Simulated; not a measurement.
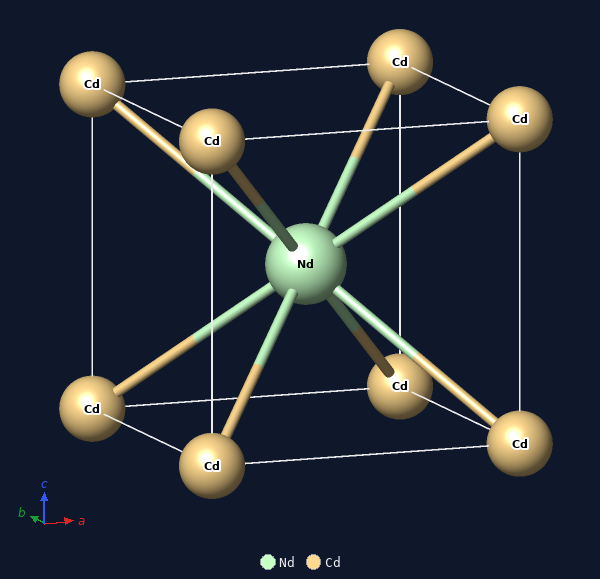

A ball-and-stick picture of a crystal structure, seen slightly off an axis. The lines enclose the conventional unit cell; boundary atoms appear with their images.

Question: Formula?

Answer: NdCd. The cell holds 1 Nd, 1 Cd, counting shared atoms by their share.

Question: What is the Hermann-Mauguin symbol of the space group?

Answer: Pm-3m (No. 221), with Nd on 1b and Cd on 1a.

Question: Describe the bonded network.

Answer: The bonds build a three-dimensional framework.

Origin of the cell: a structure listed in the Materials Project. The cell was then strained or its atoms displaced on purpose. The program was used for an electronic-structure calculation on it.

Cost: the run behind this (2 atoms in its input) took 31 s of wall time on one thread (processor not recorded). The program was a development build.
